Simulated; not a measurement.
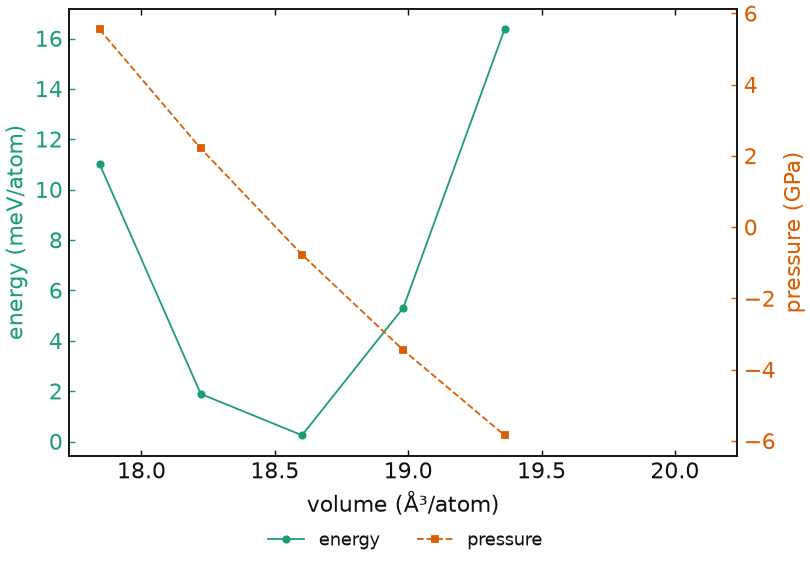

Plotted: energy and pressure against volume for MoS₂, space group P-3m1 (No. 164).

The given structure:
```cif
data_structure
_symmetry_space_group_name_H-M 'P 1'
_symmetry_Int_Tables_number 1
_cell_length_a 3.2275
_cell_length_b 3.2275
_cell_length_c 6.3125
_cell_angle_alpha 90.000
_cell_angle_beta 90.000
_cell_angle_gamma 120.000
_cell_volume 56.94
loop_
_atom_site_label
_atom_site_type_symbol
_atom_site_fract_x
_atom_site_fract_y
_atom_site_fract_z
_atom_site_occupancy
Mo1 Mo 0.00000 0.00000 0.50000 1
S1 S 0.66667 0.33333 0.74468 1
S2 S 0.33333 0.66667 0.25532 1
```

How it was computed, with an electronic-structure code: plane-wave DFT, no spin polarisation; energies at scaled volumes of the given cell, shape and fractions fixed, counted from the fit's minimum, third-order Birch-Murnaghan fit. Level: PBEsol.

k mesh 9×9×4; occupations Fermi–Dirac; smearing width 0.05 eV; potentials built-in PAW; wave cutoff 420 eV; density cutoff 1680 eV.

The points at volume 19.74 Å³/atom and 20.12 Å³/atom are left out of the plot. What values does the calculation give there?

```csv
volume (Å³/atom),energy (meV/atom),pressure (GPa)
19.74,32.77,-7.98
20.12,53.98,-9.89
```

Keep in mind: the atomic fractions, and in a volume scan the shape, are frozen while scaling, which makes layered, chain and framework solids too stiff.

Time and hardware: the PBEsol equation of state behind this (3 atoms in its input) needed 15 s of wall time on 2 threads of Arm Neoverse N1. The host was shared with other jobs. The program was a development build.
